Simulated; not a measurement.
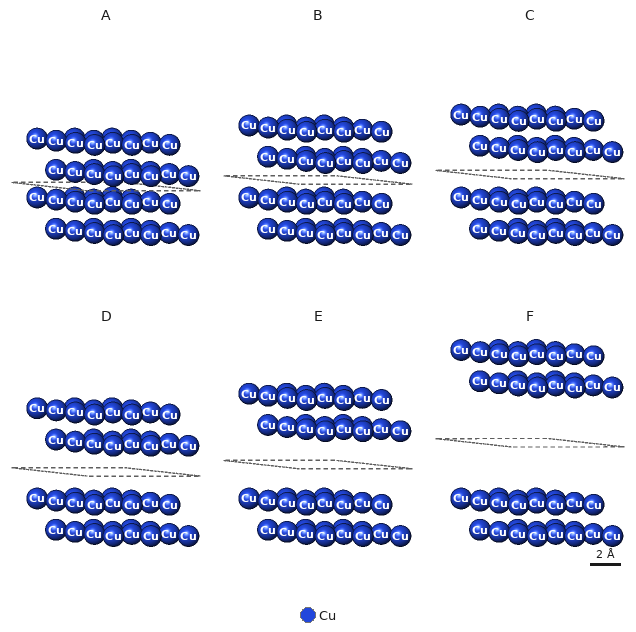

A scan of a crystal of Cu (P6_3/mmc) along one coordinate. A spheres-only model of the layers on both sides of the dashed plane, seen from the side, nearly along that plane.

Method: DFT PBE, scalar-relativistic, plane waves, PAW. (plane-wave cutoff 420 eV; k-point mesh 26 × 26 × 5; occupations gaussian; smearing width 0.15 eV; no spin polarisation). Energies (free energies at the smearing named) are counted from the relaxed crystal.

> Which coordinate changes from frame to frame?

The crystal is pulled apart rigidly along the normal of the (0 0 1) plane of the conventional cell, at a cut between a plane of Cu below and one of Cu above, 2.10 Å apart. In the frames the opening is −0.15 Å (A), 0.75 Å (B), 1.50 Å (C), 2.00 Å (D), 3.00 Å (E), 6.00 Å (F). One cut stands in each cell, which starts 12.6 Å high; nothing is relaxed, and the dashed outline marks the cut. Their energies are 0.154 J/m², 1.163 J/m², 2.113 J/m², 2.401 J/m², 2.598 J/m², 2.635 J/m².

Run times: 11 of the runs behind this (PBE single point; inputs of 6 atoms) needed 27 to 83 s of wall time each (median 57 s), on 2 threads of Arm Neoverse V1. The hosts were shared, so the times are rough. The program was a development build.
